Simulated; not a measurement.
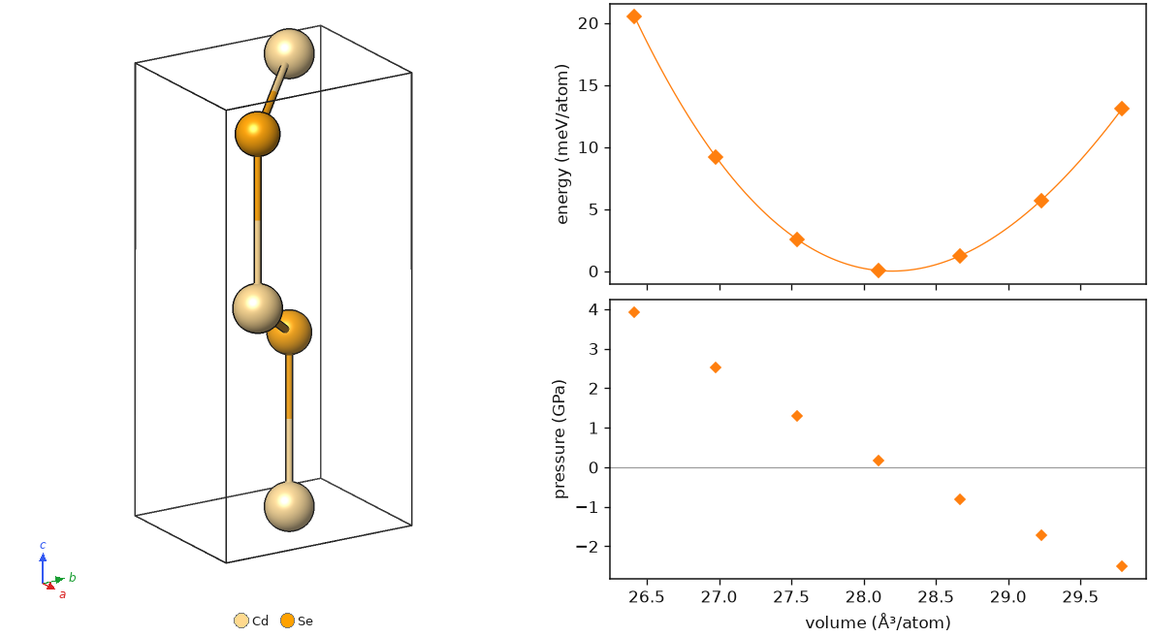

Caption: Energy and pressure against volume for CdSe, space group P6_3mc (No. 186). The conventional cell is drawn beside the plot.

A third-order Birch–Murnaghan fit gives V0 = 28.20 Å³/atom, B0 = 51.7 GPa and B′ = 4.7. The energy is 20.48 meV/atom at volume 26.42 Å³/atom and 13.10 meV/atom at 29.79 Å³/atom; the lowest computed point is at volume 28.10 Å³/atom (0.05 meV/atom), in a single well. The pressure falls from 3.93 GPa at volume 26.42 Å³/atom to −2.50 GPa at 29.79 Å³/atom, and changes sign near 28.20 Å³/atom.

How it was computed, with an electronic-structure code: all-electron LAPW DFT, no spin polarisation; energies at scaled volumes of the given cell, shape and fractions fixed, counted from the fit's minimum, third-order Birch-Murnaghan fit. Level: PBEsol.

- k mesh: 7×7×4
- occupations: Fermi–Dirac
- smearing width: 0.05 eV
- potentials: all electron LAPW, scalar relativistic
- program settings: basis error eV/atom 0.001

Cell as given: a = 4.300 Å, b = 4.300 Å, c = 7.020 Å, α = 90.00°, β = 90.00°, γ = 120.00°; 4 atoms.

Note: the atomic fractions, and in a volume scan the shape, are frozen while scaling, which makes layered, chain and framework solids too stiff.

The PBEsol equation of state behind this (4 atoms in its input) took 6.1 min on 2 threads of AMD EPYC 7R43 (Zen 3). The host was shared, so the time is rough. The program was a development build.
